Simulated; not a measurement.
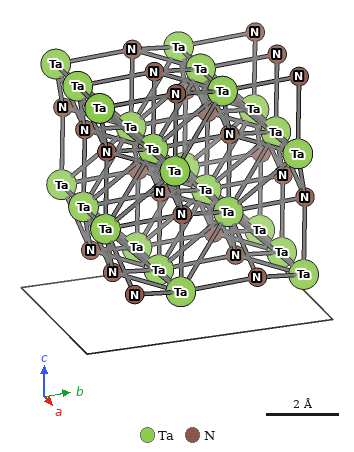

Starting structure of a slab of composition TaN (cut from the P-6m2 phase). The picture is a ball-and-stick view of the 3 × 2 repeat of the cell, outlined in the plane, without the vacuum, seen slightly off an axis.

Case: clean slab, lower half held. The slab is the (1 0 1) face of TaN. 4 atoms are held fixed.

All numbers below come from DFT r2SCAN, scalar-relativistic, plane waves, PAW.

Input file:
```yaml
crystal:
  lattice:
    - [2.9361543272, 0.0, 0.0]
    - [-1.4680771636, 3.8453577038, 0.0]
    - [0.0, 0.0, 23.0403695336]
  atoms:
    - { symbol: Ta, position: [0.4321940916, 0.8643881833, 0.3689176941] }
    - { symbol: "N", position: [0.71863291, 0.4372658199, 0.3827158316] }
    - { symbol: Ta, position: [0.1508270016, 0.3016540032, 0.4517065189] }
    - { symbol: "N", position: [0.4372658199, 0.8745316399, 0.4655046563] }
    - { symbol: Ta, position: [0.8694599116, 0.7389198231, 0.5344953437] }
    - { symbol: "N", position: [0.1558987299, 0.3117974598, 0.5482934811] }
    - { symbol: Ta, position: [0.5880928215, 0.1761856431, 0.6172841684] }
    - { symbol: "N", position: [0.8745316399, 0.7490632797, 0.6310823059] }
basis:
  ecutwfc: 500
kpoints:
  mp_grid: { grid: [10, 8, 1] }
hamiltonian:
  xc: r2scan
scf:
  occupations: { method: gaussian, width: 0.1 }
output:
  forces: true
  eigenvalues: true
  write_density: true
  write_potential: true
  elf: true
  volumetric_format: npy
relax:
  adjacent_minimum: "off"
  f_tol: 0.03
  max_steps: 70
  constraints: [{ sites: [0, 1, 2, 3] }]
efield:
  axis: 3
  dipole_correction: true
  ramp_width: 0.04
```

Run as
```bash
dft run input.yaml --threads 2 --pin off --max-ram 5120MiB --backend cpu --events-out ev --progress --plain --runs-dir out
```

Where does the constrained relaxation end?

Answer. The atom that moves furthest is N8 (0.16 Å at 62° to the normal (−c side)). Largest moves by element: N 0.16 Å, Ta 0.06 Å. The lattice vectors keep their values. Near-neighbour distances that change, for instance: Ta7–N8 2.226 → 2.418 Å, Ta7–N8 (another image) 2.226 → 2.074 Å, Ta5–N8 2.226 → 2.140 Å, Ta5–Ta7 2.936 → 2.873 Å. Bond angles that change, for instance: Ta7–N8–Ta7 82.5° → 90.1°, Ta5–N8–Ta7 82.5° → 85.9°, Ta7–N8–Ta7 135.2° → 132.6°. The energy falls by 0.233 eV per cell of the calculation in 4 accepted moves (5 points after the start). The largest force component left free by the constraints goes from 1.6 to 0.03 eV/Å. The line search rejected the trial step at point 3 of the run, counted from 0.

The end point in the same view:

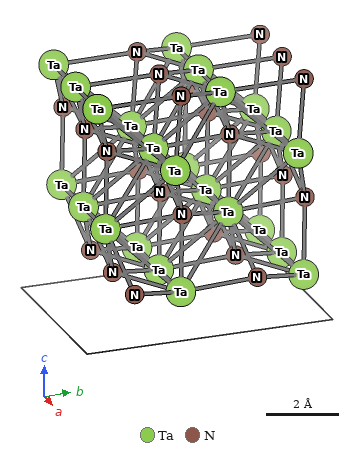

Timing: a run of the r2SCAN relaxation behind this (8 atoms in its input) took 7 min on 2 threads of Arm Neoverse V2, with a peak memory of 1.3 GiB. The host was shared, so the time is rough. The program was a development build.
